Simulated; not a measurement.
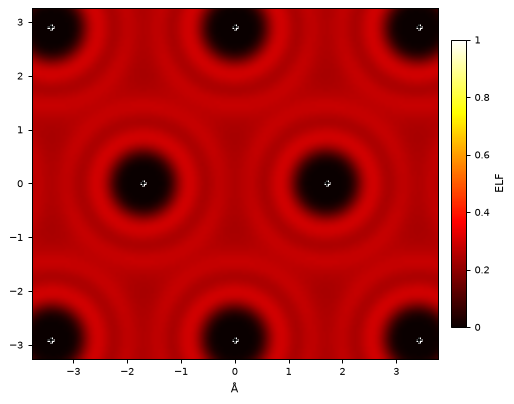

The ELF on a plane through atoms (crosses mark nuclei in the plane).

These are results of DFT PBE, scalar-relativistic, plane waves, PAW, not measurements.

Candidates:
A. In, a = 3.42 Å, b = 3.42 Å, c = 4.70 Å, α = 90.00°, β = 90.00°, γ = 90.00°. Space group I4/mmm; a cell that goes back to a database of computed crystals (as listed there, or changed since), not necessarily the ambient phase; computed without spin polarisation.
B. Al₂Cu, a = 6.06 Å, b = 6.06 Å, c = 4.88 Å, α = 90.00°, β = 90.00°, γ = 90.00°. Space group I4/mcm; computed without spin polarisation.

Which candidate gave the map?

Candidate A: In on the (011̄) plane of the conventional cell, which holds In. In–In (3.37 Å): the ELF is about 0.25 at the midpoint: no localised pair shows between them. In–In (3.42 Å): the ELF is about 0.25 at the midpoint; no localised pair shows between them.

Cost: of two timed runs behind this (PBE cell relaxation), the shorter took 32 s of wall time and the longer 8.1 min, on 8 threads of Intel Xeon Platinum 8488C (Sapphire Rapids) or Intel Xeon at 2.5 GHz (Skylake/Cascade Lake). The hosts were shared with other jobs. The program was a development build.
